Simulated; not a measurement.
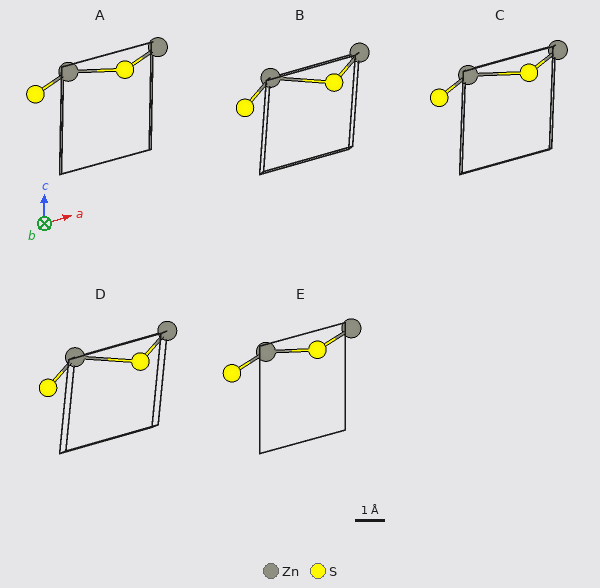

5 geometries from one relaxation of solid ZnS (set up in P1), in shuffled order. The picture is a ball-and-stick view of the cell of the calculation, reduced to other axes, seen along the b axis. Lengths and directions refer to the drawn axes.

Case: all atoms moved at random, sigma 0.25 Å for each component, cell strained at random, sigma 0.1; relaxed back.

All numbers below come from DFT r2SCAN, scalar-relativistic, plane waves, PAW. Set-up: plane-wave cutoff 500 eV; k-point mesh 8 × 8 × 8; occupations gaussian; smearing width 0.05 eV; no spin polarisation; cell and atoms relaxed; force threshold 0.01 eV/Å; at most 80 steps.

Q: Order the frames from highest to lowest energy.

A: E, A, C, B, D. They are steps 0, 1, 2, 4, 7, at +2.355 eV per cell of the calculation, +1.031 eV per cell of the calculation, +0.408 eV per cell of the calculation, +36.9 meV per cell of the calculation relative to the last. The energy falls by 2.355 eV per cell of the calculation in 6 accepted moves (7 points after the start). Largest force component: 5.2 eV/Å at the start, 0.00033 eV/Å at the end. The pressure goes from 26.90 to −0.01 GPa. The SCF was repeated once at an unchanged geometry on a basis and grid sized afresh for the cell, which shifted the energy by less than 0.05 meV per cell of the calculation at most. The largest moves relative to the cell, 0.31 Å, are those of Zn and S atoms. Largest moves by element: Zn 0.31 Å, S 0.31 Å. The drawn cell changes as follows: a 3.474 → 3.808 Å (+9.6 %), b 3.740 → 3.811 Å (+1.9 %), c 4.177 → 3.812 Å (−8.7 %), α 66.1° → 60.0°, β 67.0° → 60.0°, γ 65.0° → 60.1°; the volume changes by −9.8 %. Among the contacts that change: S–Zn 3.302 → 2.334 Å, S–Zn 1.832 → 2.334 Å, S–Zn 2.753 → 2.334 Å, S–Zn 1.990 → 2.334 Å. New near contacts form: S–Zn (3.30 → 2.33 Å). Among the angles between lasting bonds that change: S–Zn–S 130.7° → 109.3°, Zn–S–Zn 130.7° → 109.3°. The space group (tolerance 0.01 Å) goes from P1 (No. 1) to F-43m (No. 216).

Timing: the r2SCAN cell relaxation behind this (2 atoms in its input) took 2.6 min on one thread of Intel Xeon 6975P-C (Granite Rapids), with a peak memory of 0.71 GiB. Command: `dft run input.yaml --threads 1 --pin off --max-ram 2560MiB --backend cpu --events-out ev --progress --plain --runs-dir out`. The host was shared, so the time is rough. The program was a development build.
